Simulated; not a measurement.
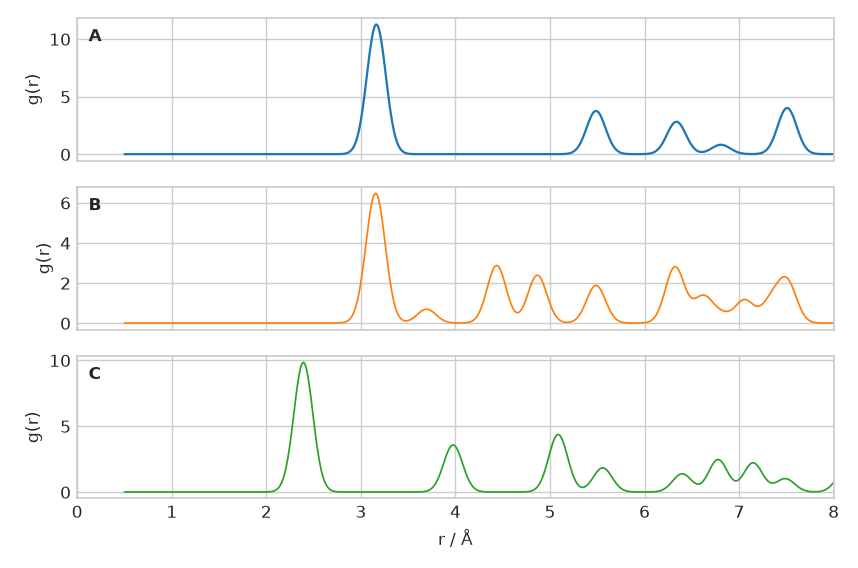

Element-resolved g(r), computed from the atomic positions of MoS2, each distance broadened by a Gaussian of σ = 0.10 Å. It is based on the input geometry of an electronic-structure calculation (not necessarily at equilibrium).

```xyz
3
Lattice="3.1711 0.0000 0.0000 -1.5855 2.7462 0.0000 0.0000 0.0000 6.8097" Properties=species:S:1:pos:R:3 pbc="T T T"
Mo    0.0000    0.0000    0.0000
S     0.0000    1.8308    1.5565
S     0.0000    1.8308    5.2532
```

**Assign each lettered curve to its atom pair.**

panel A is Mo–Mo (first distance 3.17 Å); panel B is S–S (first distance 3.11 Å); panel C is Mo–S (first distance 2.40 Å).

**Tabulate the first and second shells, merging distances less than 0.12 Å apart and averaging over sites.**

```json
{"pair": "Mo–Mo", "first shell (Å)": "3.17", "neighbours in it": "6 Mo per Mo", "second shell (Å)": "5.49", "neighbours in the second": "6"}
{"pair": "S–S", "first shell (Å)": "3.11–3.17", "neighbours in it": "7 S per S", "second shell (Å)": "3.70", "neighbours in the second": "1"}
{"pair": "Mo–S", "first shell (Å)": "2.40", "neighbours in it": "6 S per Mo", "second shell (Å)": "3.98", "neighbours in the second": "6"}
```

Cost: the calculation behind this (3 atoms in its input) took 33 s (wall time) on 2 threads of Arm Neoverse V2, with a peak memory of 0.47 GiB. The command was `dft run input.yaml --threads 2 --pin off --max-ram 3686MiB --backend cpu --events-out ev --progress --plain --runs-dir out`. The host was shared with other jobs. The program was a development build.
